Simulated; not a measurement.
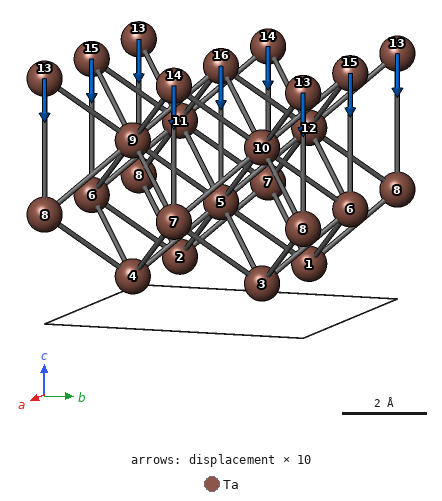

A constrained relaxation of a slab of composition Ta (cut from the Im-3m phase). The starting structure is drawn; blue arrows show the displacements, magnified 10 times.

Style: ball-and-stick. Shown: the cell of the calculation, outlined in the plane, without the vacuum, slightly off an axis.

Case: clean slab, lower planes held. The slab is the (1 0 0) face of Ta. 8 atoms are held fixed.

Theory: DFT PBE+D3(BJ), scalar-relativistic, plane waves, PAW.

Input
```yaml
crystal:
  lattice:
    - [6.5698933887, 0.0, 0.0]
    - [0.0, 6.5698933887, 0.0]
    - [0.0, 0.0, 20.9274200415]
  atoms:
    - { symbol: Ta, position: [0.25, 0.75, 0.3822735905] }
    - { symbol: Ta, position: [0.25, 0.25, 0.3822735905] }
    - { symbol: Ta, position: [0.75, 0.75, 0.3822735905] }
    - { symbol: Ta, position: [0.75, 0.25, 0.3822735905] }
    - { symbol: Ta, position: [0.5, 0.5, 0.4607578635] }
    - { symbol: Ta, position: [0.5, 0.0, 0.4607578635] }
    - { symbol: Ta, position: [0.0, 0.5, 0.4607578635] }
    - { symbol: Ta, position: [0.0, 0.0, 0.4607578635] }
    - { symbol: Ta, position: [0.75, 0.25, 0.5392421365] }
    - { symbol: Ta, position: [0.75, 0.75, 0.5392421365] }
    - { symbol: Ta, position: [0.25, 0.25, 0.5392421365] }
    - { symbol: Ta, position: [0.25, 0.75, 0.5392421365] }
    - { symbol: Ta, position: [0.0, 0.0, 0.6177264095] }
    - { symbol: Ta, position: [0.0, 0.5, 0.6177264095] }
    - { symbol: Ta, position: [0.5, 0.0, 0.6177264095] }
    - { symbol: Ta, position: [0.5, 0.5, 0.6177264095] }
basis:
  ecutwfc: 420
kpoints:
  mp_grid: { grid: [3, 3, 1] }
hamiltonian:
  xc: pbe
  dispersion: d3bj
scf:
  occupations: { method: gaussian, width: 0.1 }
output:
  forces: true
  eigenvalues: true
  write_density: true
  write_potential: true
  elf: true
  volumetric_format: npy
relax:
  adjacent_minimum: "off"
  f_tol: 0.03
  max_steps: 70
  constraints: [{ sites: [0, 1, 2, 3, 4, 5, 6, 7] }]
efield:
  axis: 3
  dipole_correction: true
  ramp_width: 0.04
```

Run as
```bash
dft run input.yaml --threads 4 --pin off --max-ram 10240MiB --backend cpu --events-out ev --progress --plain --runs-dir out
```

Question: What did the optimiser do to the structure, and how much energy did it gain?

Answer: The largest moves, 0.11 Å, are those of Ta13, Ta14, Ta15 and Ta16. Ta13 goes along the normal (−c). The cell stays as it was. Near-neighbour distances that change, for instance: Ta5–Ta16 3.285 → 3.177 Å, Ta10–Ta13 2.845 → 2.785 Å. Bond angles that change, for instance: Ta9–Ta16–Ta12 109.5° → 113.0°. The energy falls by 0.144 eV per cell of the calculation in 4 geometry steps. Largest force component left free by the constraints: 0.67 eV/Å at the start, 0.00071 eV/Å at the end.

A run of the PBE+D3(BJ) relaxation behind this (16 atoms in its input) took 50 s (wall time) on 4 threads of Intel Xeon Platinum 8488C (Sapphire Rapids), with a peak memory of 1.7 GiB. The host was shared with other jobs. The program was a development build.
